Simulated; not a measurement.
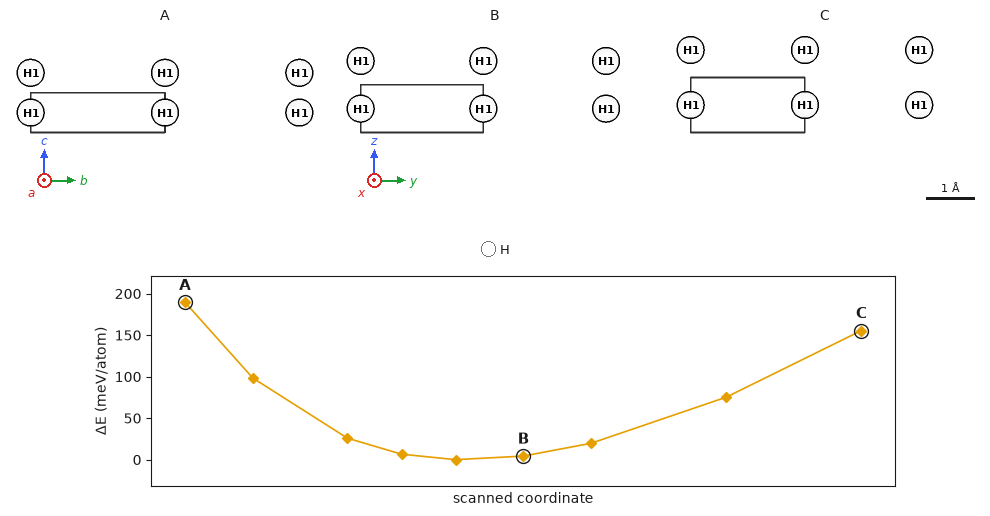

Frames of a one-coordinate scan of crystalline H (P4/mmm). x, y and z are the Cartesian axes of the input. Style: ball-and-stick. Shown: the cell of the calculation, repeated 1 × 1 × 1 with one cell outlined, repeated 2 × 2 × 2 with one cell outlined, along the a axis.

The calculation used DFT PBEsol, scalar-relativistic, plane waves, PAW. (plane-wave cutoff 420 eV; k-point mesh 12 × 12 × 30; occupations gaussian; smearing width 0.05 eV; no spin polarisation). Energies (free energies at the smearing named) are counted from the cell as listed in its source, which wasn't relaxed.

Q: What is being scanned?

A: The ratio of the cell's length along z to its lengths across, counted as 1 for the reference, is changed at fixed volume (a c/a path), with the atoms kept at their fractional coordinates. In the frames the relative ratio is 0.80 (A), 1.05 (B), 1.30 (C). The lowest computed point lies at the relative ratio 1.00 (0.0 meV/atom). The end points stand at 189.4 meV/atom (0.80) and 155.6 meV/atom (1.30). The unrelaxed reference is under a pressure of 1.9 GPa. The distortion keeps the space group P4/mmm. At the relative ratio 1.30 the cell of the drawing goes a 2.650 → 2.428 Å, b 2.650 → 2.428 Å, c 0.980 → 1.168 Å.

Timing: 9 of the runs behind this (PBEsol single point) took 0.93 to 1.1 s of wall time each (median 1 s), on one thread (processor not recorded). The program was a development build.
